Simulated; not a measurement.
# Ga₂O₃: band-structure calculation (part 1 of 2)

System: Ga₂O₃ (R-3c, 10 atoms in the cell).
Method: DFT PBE, spin-orbit coupling, plane waves, PAW.

The structure derives from an entry of the Crystallography Open Database.

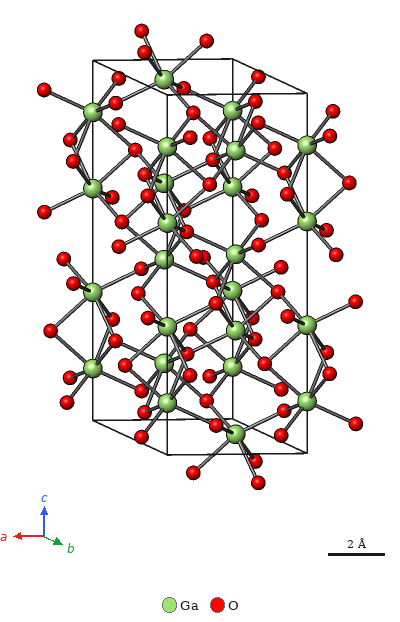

**Figure 1.** The structure as given in the input (ball-and-stick view of the cell 3 times as large as that of the calculation, set on its symmetry axes, seen at an oblique angle; bonded neighbours outside the cell are drawn too).

Results in brief

- outcome: converged
- space group (tolerance 0.01 Å): R-3c (167)
- electrons treated: 88
- free energy: −18540.1383 eV
- Fermi energy: 9.791 eV
- gap on the k-point mesh: 2.42 eV
- gap on the band path: 2.41 eV
- net moment of the cell: 0.00 μB
- integrated absolute moment: 0.00 μB
- pressure: 0.01 GPa
- largest force (length of the vector): 0.001 eV/Å
- hardware: 4 threads of Arm Neoverse V1, 24 GiB of memory available, shared host
- wall time: 2.9 min (CPU time 12 min)
- peak memory: 1.9 GiB

The input
```yaml
crystal:
  lattice:
    - [2.5287807451, 1.4599922439, 4.5409452421]
    - [-2.5287807451, 1.4599922439, 4.5409452421]
    - [0.0, -2.9199844878, 4.5409452421]
  atoms:
    - { symbol: Ga, position: [0.3558404578, 0.3558404578, 0.3558404578] }
    - { symbol: Ga, position: [0.1441595422, 0.1441595422, 0.1441595422] }
    - { symbol: Ga, position: [0.6441595422, 0.6441595422, 0.6441595422] }
    - { symbol: Ga, position: [0.8558404578, 0.8558404578, 0.8558404578] }
    - { symbol: O, position: [0.5531316575, 0.9468683425, 0.25] }
    - { symbol: O, position: [0.25, 0.5531316575, 0.9468683425] }
    - { symbol: O, position: [0.9468683425, 0.25, 0.5531316575] }
    - { symbol: O, position: [0.4468683425, 0.0531316575, 0.75] }
    - { symbol: O, position: [0.75, 0.4468683425, 0.0531316575] }
    - { symbol: O, position: [0.0531316575, 0.75, 0.4468683425] }
basis:
  ecutwfc: 420
kpoints:
  mp_grid: { grid: [9, 9, 9] }
  band_path:
    path:
      - [[0.0, 0.0, 0.0], [0.5, 0.5, 0.5], [0.76441777, 0.23558223, 0.5]]
      - [[0.5, -0.23558223, 0.23558223], [0.5, 0.0, 0.0], [0.0, 0.0, 0.0], [0.36779111, -0.36779111, 0.0]]
      - [[0.63220889, 0.0, 0.36779111], [0.5, 0.0, 0.5], [0.0, 0.0, 0.0]]
    npoints: 10
hamiltonian:
  xc: pbe
scf:
  occupations: { method: gaussian, width: 0.02 }
output:
  forces: true
  stress: true
  eigenvalues: true
  populations: true
  dos: { projected: true, de: 0.02 }
  bader: false
  write_density: true
  write_potential: true
  elf: true
  volumetric_format: npy
magnetization:
  noncollinear: true
  spin_orbit: true
```

Launch command:
```bash
dft run input.yaml --threads 4 --pin off --max-ram 10240MiB --backend cpu --events-out ev --progress --plain --runs-dir out
```

What the program printed
```
Engine: dft, aarch64-unknown-linux-gnu
Pseudopotentials: kind: paw_fr
Pseudopotential: Ga, paw_fr, valence charge 13, recommended cutoff 420 eV (normal), Ga.paw#standard-fr
Pseudopotential: O, paw_fr, valence charge 6, recommended cutoff 420 eV (normal), O.paw#standard-fr
Functional definition: PBE
  parameter kappa = 0.804
  parameter beta = 0.06672455060314922
  exchange = pbe_x(kappa = kappa, mu = beta*pi^2/3)
  correlation = pbe_c(beta = beta)
non-collinear run that drives no moment, with spin-orbit: no starting moment large enough to seed its density (crystal.atoms[].spin), no starting occupations that ask for one, no magnetisation constraint and no magnetic field, so the semilocal B_xc is pinned to zero
Crystal: 10 atoms, lattice volume = 100.591 Å³
Basis set: ecut = 420 eV, 1929 PW (Γ), exchange–correlation on 80×80×80 points (8 copies of the dense FFT grid, shifted against one another)
Bands: 108, of which v1, the nominal top of the filled ones, is band 88 counted from 1 (87 counted from 0)
Symmetry: 12 space group operations + 12 with time reversal
Magnetic group: BNS 167.104 (UNI 1334), of the structure as read, at distance tolerance 4.7e-5 Å
k-points: 85 of 729
Projection manifold: j_resolved (fully-relativistic pseudo-atomic orbitals)
Non-local potential: Ga, projectors of the file, l = 0: 2, l = 1: 4, l = 2: 6, l = 3: 2
Non-local potential: O, projectors of the file, l = 0: 2, l = 1: 4, l = 2: 2
PAW form: soft (Blöchl's): semilocal exchange-correlation on the pseudo side does not see the compensation charge
PAW one-centre angular grid: Ga, 590 points (default); XC on 64 Gauss nodes
PAW one-centre angular grid: O, 110 points (default); XC on 64 Gauss nodes
Initial density: superposition of atomic densities (chi_scale 0.1, normalization cell, long waves kept (reshape's long-wave potential 0.01 eV rms))
Initial wavefunctions: pseudopotential atomic-orbital guess
Functional: x = pbe(κ = 0.804, μ = 0.2195149727645171), c = pbe(β = 0.06672455060314922)
SCF iter   1: F=—  HF=-18542.129427 eV  |F-HF|=—  |Δ(HF+E_count)|=         —  Δρ=1.11e-1  dr2=5.54e0  dr2_m=0.00e0 (ungated)  ethr=3.10e-3  |M|=0.00e0 ∫|m|=0.00e0 μB  |m|>n=0.0e0 m-floor=0.0e0 τ_xc=0.0e0  β_m=0.30  ⟨swp⟩=5.8  Hψ=20032  notcnv=0  defer=66
preconditioner: auto → Resta (q_TF=auto, 2.668 Å⁻¹)  ε∞=4.4  [insulator: Δε(μ)=2.723 eV  Ē_g=18.817 eV  σ=0.020 eV  W_gap=1.00  n_scr=26 (ndim 8)  ℏωp=34.7 eV  f_vac=0.000  D(μ)=0.00/eV (n_scr^D=0)  ε∞_Penn≈4.4]
spin=Noncollinear: Resta preconditioning applied to the charge; magnetization (m_x, m_y, m_z) channels mix plain (no charge-response kernel on spin).
SCF iter   2: F=—  HF=-18540.965382 eV  |F-HF|=—  |Δ(HF+E_count)|=    1.16e0  Δρ=7.27e-2  dr2=2.34e0  dr2_m=0.00e0 (ungated)  ethr=3.10e-3  |M|=0.00e0 ∫|m|=0.00e0 μB  |m|>n=0.0e0 m-floor=0.0e0 τ_xc=0.0e0  β_m=0.55  ⟨swp⟩=3.0  Hψ=8361  notcnv=0  defer=1086
SCF iter   3: F=—  HF=-18540.148349 eV  |F-HF|=—  |Δ(HF+E_count)|=   8.17e-1  Δρ=1.58e-2  dr2=1.49e-1  dr2_m=0.00e0 (ungated)  ethr=2.66e-3  |M|=0.00e0 ∫|m|=0.00e0 μB  |m|>n=0.0e0 m-floor=0.0e0 τ_xc=0.0e0  β_m=0.59  ⟨swp⟩=2.7  Hψ=7405  notcnv=0  defer=1086
SCF iter   4: F=—  HF=-18540.125921 eV  |F-HF|=—  |Δ(HF+E_count)|=   2.24e-2  Δρ=3.96e-3  dr2=1.42e-2  dr2_m=0.00e0 (ungated)  ethr=1.69e-4  |M|=0.00e0 ∫|m|=0.00e0 μB  |m|>n=0.0e0 m-floor=0.0e0 τ_xc=0.0e0  β_m=0.74  ⟨swp⟩=2.0  Hψ=7584  notcnv=0  defer=1086
SCF iter   5: F=—  HF=-18540.136882 eV  |F-HF|=—  |Δ(HF+E_count)|=   1.10e-2  Δρ=2.15e-3  dr2=3.71e-3  dr2_m=0.00e0 (ungated)  ethr=1.61e-5  |M|=0.00e0 ∫|m|=0.00e0 μB  |m|>n=0.0e0 m-floor=0.0e0 τ_xc=0.0e0  β_m=0.78  ⟨swp⟩=2.0  Hψ=7865  notcnv=0  defer=1086
SCF iter   6: F=—  HF=-18540.138086 eV  |F-HF|=—  |Δ(HF+E_count)|=   1.20e-3  Δρ=3.41e-4  dr2=1.22e-4  dr2_m=0.00e0 (ungated)  ethr=4.22e-6  |M|=0.00e0 ∫|m|=0.00e0 μB  |m|>n=0.0e0 m-floor=0.0e0 τ_xc=0.0e0  β_m=0.89  ⟨swp⟩=2.0  Hψ=7616  notcnv=0  defer=1086
SCF iter   7: F=—  HF=-18540.138307 eV  |F-HF|=—  |Δ(HF+E_count)|=   2.21e-4  Δρ=6.73e-5  dr2=5.29e-6  dr2_m=0.00e0 (ungated)  ethr=1.38e-7  |M|=0.00e0 ∫|m|=0.00e0 μB  |m|>n=0.0e0 m-floor=0.0e0 τ_xc=0.0e0  β_m=0.95  ⟨swp⟩=2.0  Hψ=7787  notcnv=0  defer=1086
SCF iter   8: F=—  HF=-18540.138311 eV  |F-HF|=—  |Δ(HF+E_count)|=   4.09e-6  Δρ=2.00e-5  dr2=4.38e-7  dr2_m=0.00e0 (ungated)  ethr=6.01e-9  |M|=0.00e0 ∫|m|=0.00e0 μB  |m|>n=0.0e0 m-floor=0.0e0 τ_xc=0.0e0  β_m=0.97  ⟨swp⟩=2.0  Hψ=8282  notcnv=0  defer=1086
SCF iter   9: F=-18540.138311 eV  HF=-18540.138311 eV  |F-HF|=1.26e-8  |Δ(HF+E_count)|=   5.78e-7  Δρ=3.55e-6  dr2=1.31e-8  dr2_m=0.00e0 (ungated)  ethr=1.14e-10  |M|=0.00e0 ∫|m|=0.00e0 μB  |m|>n=0.0e0 m-floor=0.0e0 τ_xc=0.0e0  ⟨swp⟩=15.3  Hψ=35912  notcnv=0
SCF 1 converged in 9 iterations: F = -18540.138311 eV  dr2 = 1.31e-8
  greatest PAW one-centre occupation: 0.997 electrons in one spin orbital (limit 2), on the Ga atom at site 2 (counted from 0), in its partial waves of l = 2
NSCF: frozen V_eff on 73 k-points
SCF converged after 9 iterations
Magnetization: |M| = 0.0000 μB,  M = (+0.0000, +0.0000, +0.0000) μB
Absolute magnetization: 0.0000 μB (∫|m|)
  site 0: m = (+0.0000, +0.0000, +0.0000) μB, |m| = 0.0000 μB  (R = 0.81 Å)
  site 1: m = (+0.0000, +0.0000, +0.0000) μB, |m| = 0.0000 μB  (R = 0.81 Å)
  site 2: m = (+0.0000, +0.0000, +0.0000) μB, |m| = 0.0000 μB  (R = 0.81 Å)
  site 3: m = (+0.0000, +0.0000, +0.0000) μB, |m| = 0.0000 μB  (R = 0.81 Å)
  site 4: m = (+0.0000, +0.0000, +0.0000) μB, |m| = 0.0000 μB  (R = 0.81 Å)
  site 5: m = (+0.0000, +0.0000, +0.0000) μB, |m| = 0.0000 μB  (R = 0.81 Å)
  site 6: m = (+0.0000, +0.0000, +0.0000) μB, |m| = 0.0000 μB  (R = 0.81 Å)
  site 7: m = (+0.0000, +0.0000, +0.0000) μB, |m| = 0.0000 μB  (R = 0.81 Å)
  site 8: m = (+0.0000, +0.0000, +0.0000) μB, |m| = 0.0000 μB  (R = 0.81 Å)
  site 9: m = (+0.0000, +0.0000, +0.0000) μB, |m| = 0.0000 μB  (R = 0.81 Å)
Free energy (F): -18540.138311 eV
Harris-Foulkes:  -18540.138311 eV  (|F-HF|=1.26e-8)
Internal energy: -18540.138311 eV  (E = F + TS)
E sigma→0 (E₀):  -18540.138311 eV
Fermi energy:    9.790972 eV
--- Per-component energies (eV) ---
  E_band       = -38.796294
  E_kinetic    = 1517.133677
  E_local      = -8663.331884  (includes V_loc(G=0)·N_el)
  E_nonlocal   = 2023.187591
  E_hartree    = 3902.148986
  E_xc         = -711.214316
  E_vxc        = -788.869637  (∫ρ·V_xc dr)
  E_paw        = -8947.031555  (= ΣΔE_a)
  E_vpaw       = -1931.228697  (= ΣTr[D̂ρ^β])
  E_aug_tail   = 0.014254  (compensation charges beyond the density's cutoff)
  E_ewald      = -7661.045066
  E_smearing   = -0.000000  (= −TS)
  E_closure    = 0.000000  (closes the sum)
  Σ components = -18540.138311   (vs F -18540.138311, Δ=0.00e0)
--- Forces (eV/Å), atoms counted from 1 ---
  atom   1  Ga     0.00000000     0.00000000     0.00077459
  atom   2  Ga     0.00000000     0.00000000    -0.00077459
  atom   3  Ga    -0.00000000     0.00000000    -0.00077459
  atom   4  Ga    -0.00000000    -0.00000000     0.00077459
  atom   5  O      0.00011220     0.00000000     0.00000000
  atom   6  O     -0.00005610     0.00009717    -0.00000000
  atom   7  O     -0.00005610    -0.00009717     0.00000000
  atom   8  O     -0.00011220     0.00000000    -0.00000000
  atom   9  O      0.00005610    -0.00009717     0.00000000
  atom  10  O      0.00005610     0.00009717    -0.00000000
  max |Σ_I F_I| component: 4.91e-18 eV/Å
--- Stress (GPa, compression-positive) ---
        0.010511       0.000000       0.000000
        0.000000       0.010511      -0.000000
        0.000000      -0.000000       0.011676
  P = ⅓ Tr σ = 0.0109 GPa (0.109 kbar)
--- Band table (eV; the first three rows and the last of 85) ---
```
